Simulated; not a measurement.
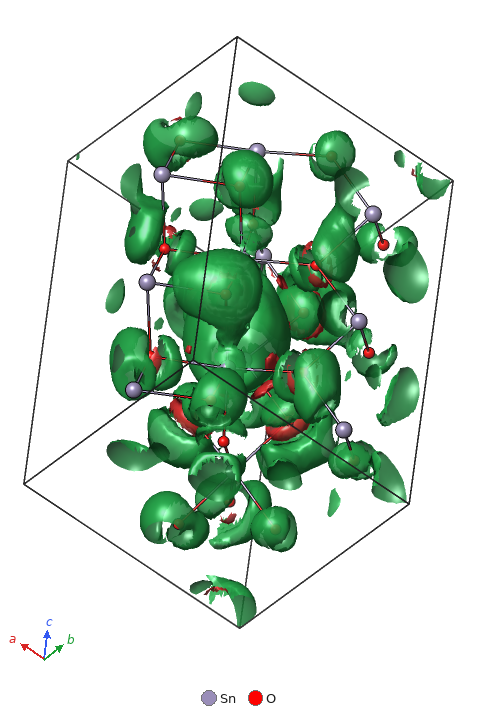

*An oxygen vacancy in SnO2 (36-site supercell, charge +2 at the neutral defect's positions). Change of density from the neutral defect, for each electron removed, positive where density is lost: green surfaces at +0.003 and red ones at −0.003 1/Å³, in the supercell (defect at the centre) seen at an oblique angle (the regions close to the nuclei are left out). Cores are masked to 0.9 Å (Sn) and 0.6 Å (O).*

Host space group I4/m; k mesh 2×2×1, Gaussian smearing of 0.05 eV; spin-polarised; the charge is compensated by a uniform background, with no correction for the cell's size. The host cell comes from a database of computed structures, not from a measurement. Periodic copies of the defect are only 7.8 Å apart, so its states may overlap. The defect started at one place with small seeded moments; other sites and spin states weren't tried.

Computed with DFT PBE, scalar-relativistic, plane waves, PAW.

In a PAW calculation such maps are meaningful between the atoms, not at the nuclei.

**Where does the charge come from or go?**

The map is the change of the whole density, so it holds the host's screening as well as the carrier: about 20 % of it stands above the even share that like atoms far from the site hold, and about 15 % lies on the three atoms within 2.1 Å of the site, out of 35. The largest shares are on one Sn atom 1.9 Å from the site (10 %) and one O atom 2.6 Å from the site (under 10 %).
- Shares are sums over atomic cells sized by the Bader volumes.
- The moment goes from 0.0 to 0.3 μB; a value that isn't whole means levels partly filled under the smearing.

Time and hardware: 4 timed runs behind this (inputs of 35 to 36 atoms) took 6.2 s to 3 min of wall time each, on 4 threads of Intel Xeon Platinum 8259CL (Skylake/Cascade Lake). Launch command: `dft run input.yaml --threads 4 --pin off --max-ram 10240MiB --backend cpu --events-out ev --progress --plain --runs-dir out`. The machines were shared with other jobs. The program was a development build.
